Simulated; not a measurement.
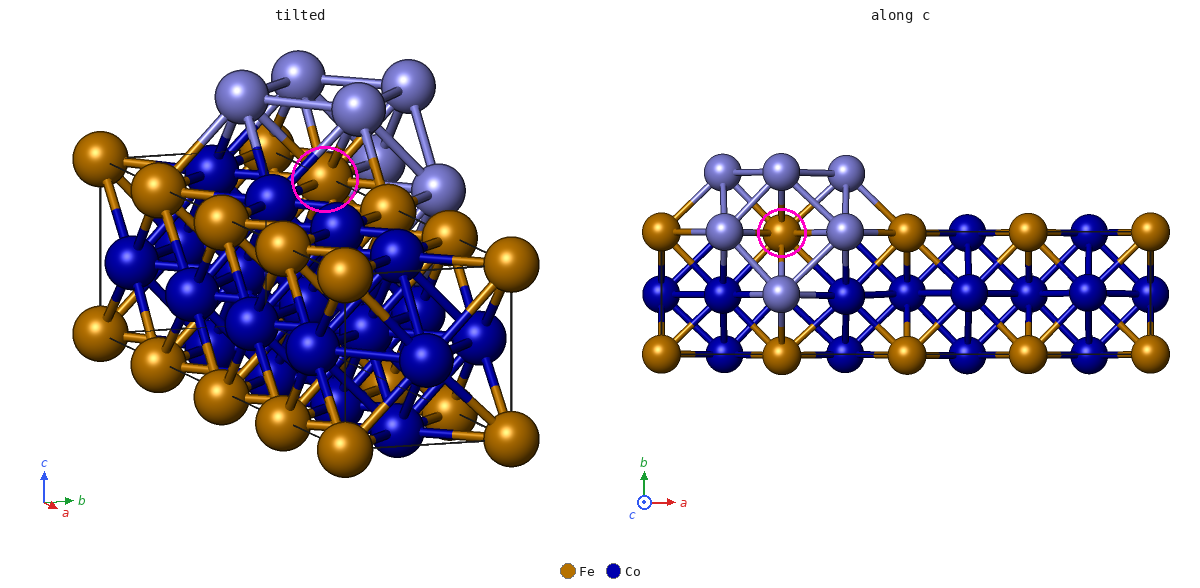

Ball-and-stick representation of a periodic structure, projected slightly off an axis and along the c axis. One unit cell is framed, with atoms on its boundary repeated. The neighbours of the ringed atom that lie outside the box are added in fainter colours.

The composition is FeCo₃.

**What does the coordination shell of Co look like?**

Each Co has eight Co and four Fe in a distorted cuboctahedral arrangement.

**What is the environment of the ringed atom?**

It is an iron atom, bonded to twelve Co in a distorted cuboctahedral arrangement.

**What is the topology of the bonding, in broad terms?**

The bonds build a three-dimensional framework.

**What is the undistorted parent?**

It is a distorted form of a primitive cubic structure, space group Pm-3m (No. 221) within 0.25 Å: Cu₃Au (L1₂) type.

Starting structure: a structure listed in the Materials Project. Earlier steps of the study, as a rule a relaxation of our own, may have changed the cell and positions, so they can lie some per cent off the listed ones. It was set up as input for a calculation with the program.

The PBEsol single point behind this (16 atoms in its input) was stopped at its time limit after 22 min of wall time on one thread of virtual AMD Turin (Zen 5), with a peak memory of 1.9 GiB. Command: `dft run input.yaml --threads 1 --pin off --max-ram 2560MiB --backend cpu --events-out ev --progress --plain --runs-dir out`. The host was shared, and the program was a development build.
